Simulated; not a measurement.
## Cd₂₇Te₂₆H (charge +1): field-gradient calculation (part 2 of 3)

Cd₂₇Te₂₆H (defect cell, 54 atoms in the cell, total charge +1); DFT, PBE, plane waves, PAW, no spin polarisation; cutoff 420 eV, 2×2×2 k-mesh, Fermi–Dirac smearing of 0.01 eV. The structure derives from an entry of the Crystallography Open Database. Some settings of this run were made unusual or wrong on purpose.

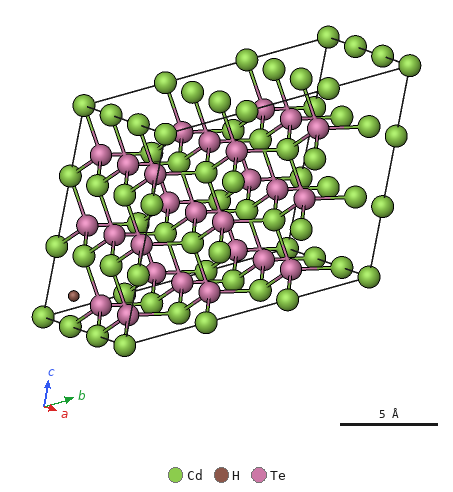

The structure (ball-and-stick view of the cell of the calculation, seen slightly off an axis).

**Output, continued**
```
  k-point 0: bands = ["-94.7099", "-94.7099", "-94.7099", "-94.7099", "-94.5258", "-94.5258", "-94.5258", "-94.5258", "-94.5258", "-94.5258", ... 364 levels left out ..., "-0.2884", "-0.2884", "-0.2884", "-0.2672", "-0.2546", "-0.2546", "-0.2546", "-0.1941", "-0.1920", "-0.1920", "-0.1737", "-0.1737", "-0.1737", "-0.0337", "0.1059", "0.1059", "0.1059", "0.1608", "0.1608", "0.1608", "0.1961", "0.1961", "0.2012", "0.2012", "0.2012", "3.2285", "3.4157", "3.4157", "3.4534",
      "3.4534", "3.4534", "3.4759", "3.4759", "3.4759", "3.5471", "3.5471", "3.5471", "3.6776", "4.0046", "4.0329", "4.0329", "4.0329", "4.1023", "4.1023", "4.1023", "4.1507", "4.1507", "4.1624", "4.2926", "4.2926", "4.2926", "4.9538", "4.9538", "4.9799", "4.9799", "4.9799", "5.0000", "5.0140", "5.0140", "5.0140", "5.1958", "5.1958", "5.1958", "5.8081", "6.1014", "6.1014", "6.1014", "6.1330", "6.1330",
      "6.1330", "6.1341", "6.1341", "6.1341", "6.2695", "6.2695", "6.2695", "6.2783", "6.3132", "6.3132", "6.3132", "6.3297", "6.3297", "6.3447", "6.3447", "6.3447", "6.7071", "6.7071", "6.7071", "7.0401", "7.0401", "7.0401", "7.0448", "7.0448", "7.0915", "7.0915", "7.0959", "7.0959", "7.0959", "7.1130", "7.1130", "7.1130", "7.6618", "7.6618", "7.6618", "8.6861", "9.5480", "9.5480", "9.5480", "9.7266",
      "9.7266", "9.7266", "9.7325", "9.8796", "10.0904", "10.0904", "10.0904", "10.4526", "10.4573", "10.4573", "10.5388", "10.5388", "10.5388", "10.7910", "10.7910", "10.7910", "10.7925", "10.7925", "10.7925", "10.8555", "10.8555", "10.8723", "10.8930", "10.8930", "10.8930", "10.9637", "10.9637", "10.9676", "11.4641", "11.4641", "11.4641", "12.3785", "12.3785", "12.3785", "12.9073", "12.9073", "12.9340", "12.9340", "12.9340", "12.9414",
      "12.9414", "12.9414", "12.9497", "12.9497", "12.9497", "12.9650", "12.9675", "12.9675", "12.9675", "12.9920", "12.9920", "12.9943", "12.9943", "12.9943", "13.0368", "13.0368", "13.0368", "13.1785", "13.1785", "13.6179", "13.6179", "13.6179", "14.0766", "14.0801", "14.1294", "14.1294", "14.1294", "14.3293", "14.3293", "14.3293", "14.6368", "14.6368", "14.6368", "14.6389", "14.6464", "14.6464", "14.6464", "14.7741", "14.7741", "14.8265",
      "14.8330", "14.8330", "14.8330", "14.8609", "14.8609", "14.8609", "14.8836", "14.8836", "14.9255", "14.9255", "14.9255"]
  k-point 1: bands = ["-94.7099", "-94.7099", "-94.7099", "-94.7099", "-94.5258", "-94.5258", "-94.5258", "-94.5258", "-94.5258", "-94.5258", ... 364 levels left out ..., "-0.2882", "-0.2874", "-0.2874", "-0.2859", "-0.2797", "-0.2797", "-0.2440", "-0.0857", "-0.0857", "-0.0788", "-0.0788", "-0.0650", "-0.0276", "0.0509", "0.0634", "0.0634", "0.0974", "0.0974", "0.1069", "0.1112", "0.1452", "0.1850", "0.1850", "0.1931", "0.1931", "3.1191", "3.2447", "3.3928", "3.3928",
      "3.4113", "3.4369", "3.4369", "3.4749", "3.4966", "3.4966", "3.5488", "3.5488", "3.5712", "3.6296", "3.6320", "3.6320", "3.7714", "3.7900", "3.7900", "4.1798", "4.5212", "4.5212", "4.5415", "4.6287", "4.6287", "5.1911", "5.2250", "5.2250", "5.2309", "5.2985", "5.2985", "5.4361", "5.4492", "5.4492", "5.4682", "5.5466", "5.5466", "5.5579", "5.8315", "5.8315", "5.8628", "5.8628", "5.9135", "5.9416",
      "5.9540", "5.9608", "5.9946", "6.0125", "6.0204", "6.0204", "6.0243", "6.0243", "6.0544", "6.0544", "6.2503", "6.2503", "6.3024", "6.3590", "6.5145", "6.5145", "6.5602", "6.5602", "6.6231", "6.6389", "6.6510", "6.6510", "6.6609", "6.7839", "6.7839", "6.8717", "6.8717", "6.8723", "6.8781", "6.8977", "6.8977", "7.3423", "7.3423", "7.5058", "7.5058", "8.9672", "9.6292", "9.7265", "9.7265", "9.7284",
      "9.8941", "10.5561", "10.5635", "10.5635", "10.5812", "10.5840", "10.5840", "10.6368", "10.6368", "10.6584", "10.6755", "10.6755", "10.6875", "10.6875", "10.7003", "10.7536", "11.0473", "11.0473", "11.0803", "11.4777", "11.4777", "11.4849", "11.5005", "11.5005", "11.5163", "11.5434", "11.5434", "11.5454", "11.7469", "11.7469", "11.7728", "11.8276", "11.8301", "11.8301", "12.0816", "12.0816", "12.1824", "12.3620", "12.4177", "12.4234",
      "12.4234", "12.5487", "12.5559", "12.5559", "12.6091", "12.6839", "12.6839", "12.7327", "12.7327", "12.7411", "12.7411", "12.7903", "12.8040", "12.8040", "12.9942", "12.9942", "13.3491", "13.3826", "13.3910", "13.4078", "13.4078", "13.4556", "13.4556", "13.4919", "13.4919", "13.5557", "13.5699", "13.5731", "13.5731", "13.5969", "13.6483", "13.6483", "13.8125", "13.8125", "13.9017", "13.9140", "13.9716", "13.9716", "14.0794", "14.1674",
      "14.1674", "14.2228", "14.2228", "14.2783", "14.3861", "14.6484", "14.6484", "14.8213", "14.8637", "14.8637", "14.9007"]
  k-point 2: bands = ["-94.7099", "-94.7099", "-94.7099", "-94.7099", "-94.5258", "-94.5258", "-94.5258", "-94.5258", "-94.5258", "-94.5258", ... 364 levels left out ..., "-0.2978", "-0.2889", "-0.2889", "-0.2857", "-0.2849", "-0.0934", "-0.0805", "-0.0805", "-0.0374", "-0.0374", "-0.0328", "-0.0250", "-0.0217", "0.0003", "0.0121", "0.0121", "0.0303", "0.0303", "0.0378", "0.0544", "0.1565", "0.2087", "0.2150", "0.2186", "0.2186", "3.1641", "3.2848", "3.3388", "3.3405",
      "3.3512", "3.3555", "3.3555", "3.3848", "3.3848", "3.4189", "3.4812", "3.4812", "3.5395", "3.6077", "3.8083", "3.8213", "3.8384", "3.8384", "3.9211", "3.9901", "3.9901", "4.5921", "4.9378", "5.0000", "5.0000", "5.3673", "5.3911", "5.3911", "5.4440", "5.4745", "5.4947", "5.4952", "5.5251", "5.5270", "5.5270", "5.5448", "5.5587", "5.5587", "5.5842", "5.5993", "5.6447", "5.6447", "5.8734", "5.8734",
      "5.9749", "5.9916", "5.9994", "5.9994", "6.0136", "6.0245", "6.1137", "6.1137", "6.1188", "6.2803", "6.3143", "6.3189", "6.3189", "6.3588", "6.3673", "6.3673", "6.4093", "6.4124", "6.4199", "6.4199", "6.5249", "6.5306", "6.5324", "6.5768", "6.5786", "6.5880", "6.5880", "6.9077", "6.9077", "7.0832", "7.0832", "7.2977", "7.2977", "7.3431", "7.3462", "9.0098", "9.5888", "9.5888", "10.3096", "10.3739",
      "10.4000", "10.4581", "10.5386", "10.5420", "10.5557", "10.5557", "10.5742", "10.5742", "10.5859", "10.6231", "10.6773", "10.7203", "10.7203", "11.1987", "11.3749", "11.3906", "11.3934", "11.3941", "11.4194", "11.4194", "11.4388", "11.4859", "11.4859", "11.4980", "11.5033", "11.5291", "11.5291", "11.5497", "11.5832", "11.6980", "11.8861", "11.8861", "11.8915", "11.9095", "11.9095", "11.9616", "12.0039", "12.1642", "12.1642", "12.1971",
      "12.4455", "12.4455", "12.4541", "12.4587", "12.4843", "12.4848", "12.5270", "12.5270", "12.6133", "12.7335", "12.7335", "12.8689", "12.9167", "12.9312", "13.0274", "13.0274", "13.0586", "13.0694", "13.0716", "13.0716", "13.1270", "13.1500", "13.1500", "13.3074", "13.3074", "13.3095", "13.3285", "13.4359", "13.4359", "13.5202", "13.5202", "13.6850", "13.7245", "13.7271", "13.7655", "13.7655", "13.8533", "13.9420", "14.1782", "14.1782",
      "14.3897", "14.4224", "14.4224", "14.4418", "14.4991", "14.4991", "14.5082", "14.5255", "14.5619", "14.7342", "14.7342"]
--- Löwdin populations: 54 sites ---
  site symbol       q [e]
     0     Cd     18.8812
     1     Cd     18.8812
     2     Cd     18.8401
     3     Cd     18.8812
     4     Cd     18.8413
     5     Cd     18.8413
     6     Cd     18.8401
     7     Cd     18.8413
     8     Cd     18.8401
     9     Cd     18.8812
    10     Cd     18.8413
    11     Cd     18.8413
    12     Cd     18.8413
    13     Cd     18.8418
    14     Cd     18.8413
    15     Cd     18.8413
    16     Cd     18.8413
    17     Cd     18.8407
    18     Cd     18.8401
    19     Cd     18.8413
    20     Cd     18.8401
    21     Cd     18.8413
    22     Cd     18.8413
    23     Cd     18.8407
    24     Cd     18.8401
    25     Cd     18.8407
    26     Cd     18.8407
    27      H      1.5669
    28     Te     16.9057
    29     Te     16.9057
    30     Te     16.9057
    31     Te     16.9224
    32     Te     16.9057
    33     Te     16.9057
    34     Te     16.9057
    35     Te     16.9196
    36     Te     16.9057
    37     Te     16.9224
    38     Te     16.9057
    39     Te     16.9224
    40     Te     16.9224
    41     Te     16.9225
    42     Te     16.9057
    43     Te     16.9225
    44     Te     16.9225
    45     Te     16.9057
    46     Te     16.9057
    47     Te     16.9196
    48     Te     16.9057
    49     Te     16.9225
    50     Te     16.9225
    51     Te     16.9196
    52     Te     16.9225
    53     Te     16.9196
  spilling = 0.006063 (of n_electrons = 956.000000)
```

**File populations.tsv**
```
# site	symbol	l	j	q
# orbitals = lowdin
# n_electrons = 956.000000
# spilling = 0.006063
0	Cd	0_4S	-	1.996804
0	Cd	0_5S	-	0.900437
0	Cd	1_4P	-	5.999050
0	Cd	2_4D	-	9.984937
1	Cd	0_4S	-	1.996804
1	Cd	0_5S	-	0.900437
1	Cd	1_4P	-	5.999050
1	Cd	2_4D	-	9.984937
2	Cd	0_4S	-	1.995711
2	Cd	0_5S	-	0.864743
2	Cd	1_4P	-	5.999133
2	Cd	2_4D	-	9.980481
3	Cd	0_4S	-	1.996804
3	Cd	0_5S	-	0.900437
3	Cd	1_4P	-	5.999050
3	Cd	2_4D	-	9.984937
4	Cd	0_4S	-	1.995720
4	Cd	0_5S	-	0.865430
4	Cd	1_4P	-	5.999182
4	Cd	2_4D	-	9.980948
5	Cd	0_4S	-	1.995720
5	Cd	0_5S	-	0.865430
5	Cd	1_4P	-	5.999182
5	Cd	2_4D	-	9.980948
6	Cd	0_4S	-	1.995711
6	Cd	0_5S	-	0.864743
6	Cd	1_4P	-	5.999133
6	Cd	2_4D	-	9.980481
7	Cd	0_4S	-	1.995720
7	Cd	0_5S	-	0.865430
7	Cd	1_4P	-	5.999182
7	Cd	2_4D	-	9.980948
8	Cd	0_4S	-	1.995711
8	Cd	0_5S	-	0.864743
8	Cd	1_4P	-	5.999133
8	Cd	2_4D	-	9.980481
9	Cd	0_4S	-	1.996804
9	Cd	0_5S	-	0.900437
9	Cd	1_4P	-	5.999050
9	Cd	2_4D	-	9.984937
10	Cd	0_4S	-	1.995720
10	Cd	0_5S	-	0.865430
10	Cd	1_4P	-	5.999182
10	Cd	2_4D	-	9.980948
11	Cd	0_4S	-	1.995720
11	Cd	0_5S	-	0.865430
11	Cd	1_4P	-	5.999182
11	Cd	2_4D	-	9.980948
12	Cd	0_4S	-	1.995720
12	Cd	0_5S	-	0.865430
12	Cd	1_4P	-	5.999182
12	Cd	2_4D	-	9.980948
13	Cd	0_4S	-	1.995714
13	Cd	0_5S	-	0.865861
13	Cd	1_4P	-	5.999179
13	Cd	2_4D	-	9.980997
14	Cd	0_4S	-	1.995720
14	Cd	0_5S	-	0.865430
14	Cd	1_4P	-	5.999182
14	Cd	2_4D	-	9.980948
15	Cd	0_4S	-	1.995720
15	Cd	0_5S	-	0.865430
15	Cd	1_4P	-	5.999182
15	Cd	2_4D	-	9.980948
16	Cd	0_4S	-	1.995720
16	Cd	0_5S	-	0.865430
16	Cd	1_4P	-	5.999182
16	Cd	2_4D	-	9.980948
17	Cd	0_4S	-	1.995715
17	Cd	0_5S	-	0.864835
17	Cd	1_4P	-	5.999174
17	Cd	2_4D	-	9.980990
18	Cd	0_4S	-	1.995711
18	Cd	0_5S	-	0.864743
18	Cd	1_4P	-	5.999133
18	Cd	2_4D	-	9.980481
19	Cd	0_4S	-	1.995720
19	Cd	0_5S	-	0.865430
19	Cd	1_4P	-	5.999182
19	Cd	2_4D	-	9.980948
20	Cd	0_4S	-	1.995711
20	Cd	0_5S	-	0.864743
20	Cd	1_4P	-	5.999133
20	Cd	2_4D	-	9.980481
21	Cd	0_4S	-	1.995720
21	Cd	0_5S	-	0.865430
21	Cd	1_4P	-	5.999182
21	Cd	2_4D	-	9.980948
22	Cd	0_4S	-	1.995720
22	Cd	0_5S	-	0.865430
22	Cd	1_4P	-	5.999182
22	Cd	2_4D	-	9.980948
23	Cd	0_4S	-	1.995715
23	Cd	0_5S	-	0.864835
23	Cd	1_4P	-	5.999174
23	Cd	2_4D	-	9.980990
24	Cd	0_4S	-	1.995711
24	Cd	0_5S	-	0.864743
24	Cd	1_4P	-	5.999133
24	Cd	2_4D	-	9.980481
25	Cd	0_4S	-	1.995715
25	Cd	0_5S	-	0.864835
25	Cd	1_4P	-	5.999174
25	Cd	2_4D	-	9.980990
26	Cd	0_4S	-	1.995715
26	Cd	0_5S	-	0.864835
26	Cd	1_4P	-	5.999174
26	Cd	2_4D	-	9.980990
27	H	0_1S	-	1.566925
28	Te	0_5S	-	1.891346
28	Te	1_5P	-	5.015126
28	Te	2_4D	-	9.999229
29	Te	0_5S	-	1.891346
29	Te	1_5P	-	5.015126
29	Te	2_4D	-	9.999229
30	Te	0_5S	-	1.891346
30	Te	1_5P	-	5.015126
30	Te	2_4D	-	9.999229
31	Te	0_5S	-	1.890130
31	Te	1_5P	-	5.033044
31	Te	2_4D	-	9.999216
32	Te	0_5S	-	1.891346
32	Te	1_5P	-	5.015126
32	Te	2_4D	-	9.999229
33	Te	0_5S	-	1.891346
33	Te	1_5P	-	5.015126
33	Te	2_4D	-	9.999229
34	Te	0_5S	-	1.891346
34	Te	1_5P	-	5.015126
34	Te	2_4D	-	9.999229
35	Te	0_5S	-	1.890030
35	Te	1_5P	-	5.030347
35	Te	2_4D	-	9.999216
36	Te	0_5S	-	1.891346
36	Te	1_5P	-	5.015126
36	Te	2_4D	-	9.999229
37	Te	0_5S	-	1.890130
37	Te	1_5P	-	5.033044
37	Te	2_4D	-	9.999216
38	Te	0_5S	-	1.891346
38	Te	1_5P	-	5.015126
38	Te	2_4D	-	9.999229
39	Te	0_5S	-	1.890130
39	Te	1_5P	-	5.033044
39	Te	2_4D	-	9.999216
40	Te	0_5S	-	1.890130
40	Te	1_5P	-	5.033044
40	Te	2_4D	-	9.999216
41	Te	0_5S	-	1.890083
41	Te	1_5P	-	5.033171
41	Te	2_4D	-	9.999216
42	Te	0_5S	-	1.891346
42	Te	1_5P	-	5.015126
42	Te	2_4D	-	9.999229
43	Te	0_5S	-	1.890083
43	Te	1_5P	-	5.033171
43	Te	2_4D	-	9.999216
44	Te	0_5S	-	1.890083
44	Te	1_5P	-	5.033171
44	Te	2_4D	-	9.999216
45	Te	0_5S	-	1.891346
45	Te	1_5P	-	5.015126
45	Te	2_4D	-	9.999229
46	Te	0_5S	-	1.891346
46	Te	1_5P	-	5.015126
46	Te	2_4D	-	9.999229
47	Te	0_5S	-	1.890030
47	Te	1_5P	-	5.030347
47	Te	2_4D	-	9.999216
48	Te	0_5S	-	1.891346
48	Te	1_5P	-	5.015126
48	Te	2_4D	-	9.999229
49	Te	0_5S	-	1.890083
49	Te	1_5P	-	5.033171
49	Te	2_4D	-	9.999216
50	Te	0_5S	-	1.890083
50	Te	1_5P	-	5.033171
50	Te	2_4D	-	9.999216
51	Te	0_5S	-	1.890030
51	Te	1_5P	-	5.030347
51	Te	2_4D	-	9.999216
52	Te	0_5S	-	1.890083
52	Te	1_5P	-	5.033171
52	Te	2_4D	-	9.999216
53	Te	0_5S	-	1.890030
53	Te	1_5P	-	5.030347
53	Te	2_4D	-	9.999216
```

This output came from the following input.

**Input**
```yaml
crystal:
  lattice:
    - [0.0, 9.615, 9.615]
    - [9.615, 0.0, 9.615]
    - [9.615, 9.615, 0.0]
  atoms:
    - { symbol: Cd, position: [0.0, 0.0, 0.0] }
    - { symbol: Cd, position: [0.0, 0.0, 0.3333333333] }
    - { symbol: Cd, position: [0.0, 0.0, 0.6666666667] }
    - { symbol: Cd, position: [0.0, 0.3333333333, 0.0] }
    - { symbol: Cd, position: [0.0, 0.3333333333, 0.3333333333] }
    - { symbol: Cd, position: [0.0, 0.3333333333, 0.6666666667] }
    - { symbol: Cd, position: [0.0, 0.6666666667, 0.0] }
    - { symbol: Cd, position: [0.0, 0.6666666667, 0.3333333333] }
    - { symbol: Cd, position: [0.0, 0.6666666667, 0.6666666667] }
    - { symbol: Cd, position: [0.3333333333, 0.0, 0.0] }
    - { symbol: Cd, position: [0.3333333333, 0.0, 0.3333333333] }
    - { symbol: Cd, position: [0.3333333333, 0.0, 0.6666666667] }
    - { symbol: Cd, position: [0.3333333333, 0.3333333333, 0.0] }
    - { symbol: Cd, position: [0.3333333333, 0.3333333333, 0.3333333333] }
    - { symbol: Cd, position: [0.3333333333, 0.3333333333, 0.6666666667] }
    - { symbol: Cd, position: [0.3333333333, 0.6666666667, 0.0] }
    - { symbol: Cd, position: [0.3333333333, 0.6666666667, 0.3333333333] }
    - { symbol: Cd, position: [0.3333333333, 0.6666666667, 0.6666666667] }
    - { symbol: Cd, position: [0.6666666667, 0.0, 0.0] }
    - { symbol: Cd, position: [0.6666666667, 0.0, 0.3333333333] }
    - { symbol: Cd, position: [0.6666666667, 0.0, 0.6666666667] }
    - { symbol: Cd, position: [0.6666666667, 0.3333333333, 0.0] }
    - { symbol: Cd, position: [0.6666666667, 0.3333333333, 0.3333333333] }
    - { symbol: Cd, position: [0.6666666667, 0.3333333333, 0.6666666667] }
    - { symbol: Cd, position: [0.6666666667, 0.6666666667, 0.0] }
    - { symbol: Cd, position: [0.6666666667, 0.6666666667, 0.3333333333] }
    - { symbol: Cd, position: [0.6666666667, 0.6666666667, 0.6666666667] }
    - { symbol: H, position: [0.0833333333, 0.0833333333, 0.0833333333] }
    - { symbol: Te, position: [0.0833333333, 0.0833333333, 0.4166666667] }
    - { symbol: Te, position: [0.0833333333, 0.0833333333, 0.75] }
    - { symbol: Te, position: [0.0833333333, 0.4166666667, 0.0833333333] }
    - { symbol: Te, position: [0.0833333333, 0.4166666667, 0.4166666667] }
    - { symbol: Te, position: [0.0833333333, 0.4166666667, 0.75] }
    - { symbol: Te, position: [0.0833333333, 0.75, 0.0833333333] }
    - { symbol: Te, position: [0.0833333333, 0.75, 0.4166666667] }
    - { symbol: Te, position: [0.0833333333, 0.75, 0.75] }
    - { symbol: Te, position: [0.4166666667, 0.0833333333, 0.0833333333] }
    - { symbol: Te, position: [0.4166666667, 0.0833333333, 0.4166666667] }
    - { symbol: Te, position: [0.4166666667, 0.0833333333, 0.75] }
    - { symbol: Te, position: [0.4166666667, 0.4166666667, 0.0833333333] }
    - { symbol: Te, position: [0.4166666667, 0.4166666667, 0.4166666667] }
    - { symbol: Te, position: [0.4166666667, 0.4166666667, 0.75] }
    - { symbol: Te, position: [0.4166666667, 0.75, 0.0833333333] }
    - { symbol: Te, position: [0.4166666667, 0.75, 0.4166666667] }
    - { symbol: Te, position: [0.4166666667, 0.75, 0.75] }
    - { symbol: Te, position: [0.75, 0.0833333333, 0.0833333333] }
    - { symbol: Te, position: [0.75, 0.0833333333, 0.4166666667] }
    - { symbol: Te, position: [0.75, 0.0833333333, 0.75] }
    - { symbol: Te, position: [0.75, 0.4166666667, 0.0833333333] }
    - { symbol: Te, position: [0.75, 0.4166666667, 0.4166666667] }
    - { symbol: Te, position: [0.75, 0.4166666667, 0.75] }
    - { symbol: Te, position: [0.75, 0.75, 0.0833333333] }
    - { symbol: Te, position: [0.75, 0.75, 0.4166666667] }
    - { symbol: Te, position: [0.75, 0.75, 0.75] }
total_charge: 1
kpoints:
  mp_grid: { grid: [2, 2, 2] }
scf:
  occupations: { method: fermi_dirac, width: 0.01 }
  convergence: { dr2_threshold: 1.0e-14 }
  max_iter: 60
hamiltonian:
  xc: pbe
  pseudopotentials: { kind: paw }
output:
  forces: true
  stress: true
  populations: true
  efg:
    quadrupole_moments_barn: { H: 0.00285783 }
    contact_densities: true
```

Command:
```bash
dft run input.yaml --threads 4 --pin off --max-ram 10240MiB --backend cpu --events-out ev --progress --plain --runs-dir out
```

Of two timed runs behind this (inputs of 54 atoms), the shorter took 2.4 min of wall time and the longer 3.7 min, on 4 threads of Arm Neoverse V1. The hosts were shared, and the program was a development build.
